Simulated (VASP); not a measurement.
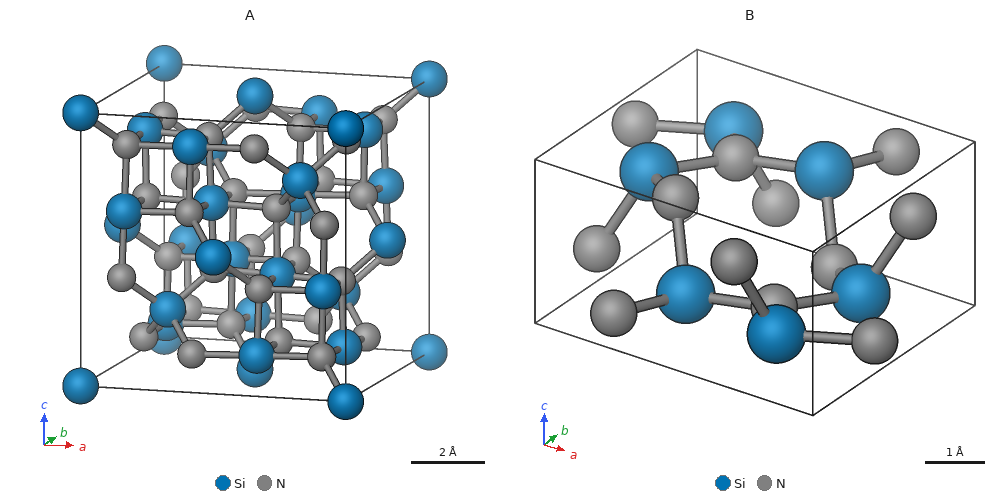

Two structures of Si3N4, each relaxed (cell and atoms) at zero pressure; conventional cells in solid outline, small ones repeated, each panel with its own scale. Alike in all runs: VASP 6.6.1; functional LDA; VASP's PAW LDA potentials, release 64 (Si, N); cutoff 600 eV; occupations gaussian, width 0.03 eV; no spin polarisation; no spin-orbit coupling.

### Name the structure in each panel.

A: 56 atoms a cell on a face-centred cubic lattice, Fd-3m; B: 14 atoms a cell on a primitive hexagonal lattice, P6₃/m.

### Rank them by energy, lowest first.

B, then A (+70 meV/atom), static energies at zero smearing.

### Could pressure favour another of these structures?

A is denser (8.1 against 10.3 Å³/atom), so pressure favours it. Setting PΔV equal to ΔE at fixed volumes gives a first estimate of 5.2 GPa for the crossing; compression of both forms, other phases and heat would move it.

### Collect the results in a table.

| panel | space group | E − E(lowest) (meV/atom) | volume (Å³/atom) | gap (eV) |
| --- | --- | --- | --- | --- |
| B | P6₃/m | 0 | 10.3 | 4.23 |
| A | Fd-3m | 70 | 8.1 | 3.34 |

The starts are database entries or structure types tried for this composition, and the most stable form need not be among them. Gaps are the least found among the computed k-points; where the band edges lie elsewhere, the true gap is smaller, at times by an eV.

Caveat: semilocal functionals give gaps below the measured ones.

Timing: of two timed runs behind this (LDA cell relaxation; inputs of 14 atoms), the shorter took 2.1 min of wall time and the longer 2.4 min, on 4 MPI ranks of Intel Xeon 6975P-C (Granite Rapids) or Intel Xeon Platinum 8259CL (Skylake/Cascade Lake). Launch command: `mpirun -np 4 vasp_std > vasp.out`. The hosts were shared, so the times are rough.
